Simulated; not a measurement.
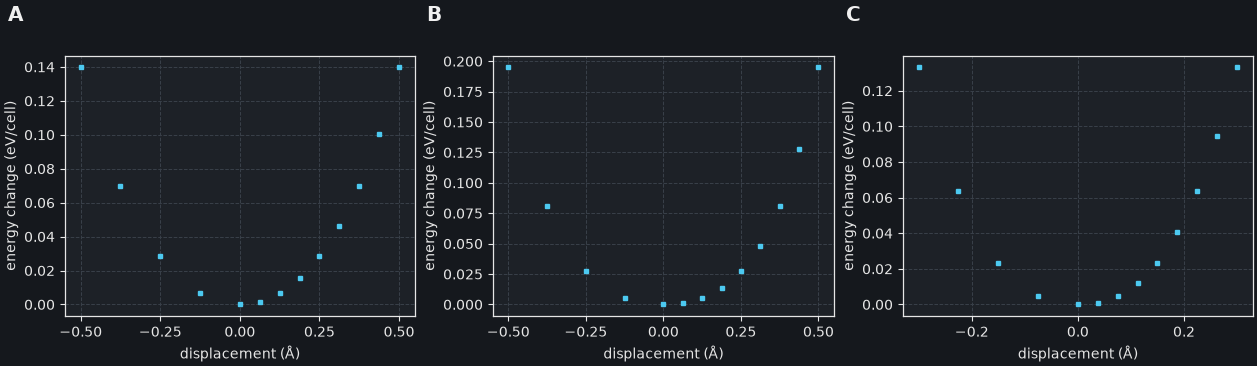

Each panel shows the energy change against displacement for one of these solids: CsCl, Pm-3m (No. 221), 35.0 Å³/atom, moved element Cl, direction [0.57735, 0.57735, 0.57735]; LiCl, Fm-3m (No. 225), 16.9 Å³/atom, moved element Li, direction [0.0, 1.0, 0.0]; YN, Fm-3m (No. 225), 14.5 Å³/atom, moved element Y, direction [0.70711, -0.70711, 0.0].

Method: all atoms of one element of a crystal moved along a line, all else fixed, by plane-wave density functional theory with PAW datasets, free energies less that of the undisturbed cell, pressure positive in compression; scalar-relativistic. Level: PBE, no spin polarisation.

**Match the panels to the solids.**

A is CsCl (energy change from 0.0000 eV/cell to 0.1397 eV/cell); B is LiCl (energy change from 0.0000 eV/cell to 0.1949 eV/cell); C is YN (energy change from 0.0000 eV/cell to 0.1331 eV/cell).

For CsCl, limits of the calculation: reference crystal is not relaxed.

For LiCl, limits of the calculation: reference crystal is not relaxed.

For YN, limits of the calculation: reference crystal is not relaxed.

Timing: 26 of the runs behind this (PBE single point; inputs of 2 atoms) took 0.94 to 9 s of wall time each (median 3.1 s), on one thread of Arm Neoverse V1 or Arm Neoverse V2. The hosts were shared with other jobs. The program was a development build.
